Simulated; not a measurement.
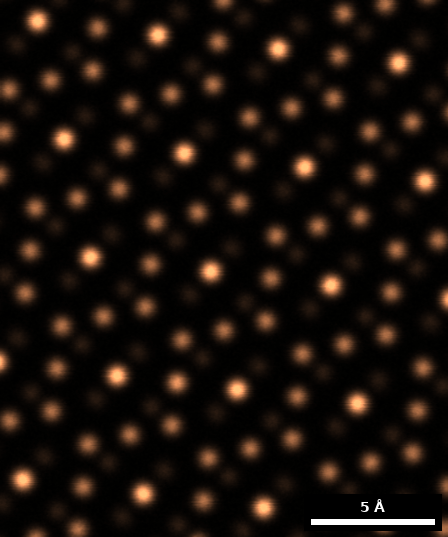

Z-contrast image of Co₃O₄ (Fd-3m, No. 227) along [110]. Simulation: incoherent imaging, intensity Z^1.8 per atom, probe width 0.62 Å, thin sample. Shot noise and a slight drift were added.

The sample is 4 repeats (22.9 Å) thick. One point defect was put into the perfect crystal, without relaxing the atoms around it. Brightness is counted from the darkest point of the image. Host structure: a calculation's starting geometry.

Question: Where is the defect (in Å from the left and the top edge), and what does its contrast suggest?

Answer: At about 7 Å from the left and 16 Å from the top. The column is brighter, which points to a heavier atom. The column holds 4 atoms (Co) through the sample, and one Co atom is replaced by Rh, so its peak rises to about 140 % of that of its equals.

Time and hardware: the run behind this (14 atoms in its input) needed 1.7 s of wall time on 2 threads of Arm Neoverse V2, with a peak memory of 0.45 GiB. The host was shared, so the time is rough. The program was a development build.
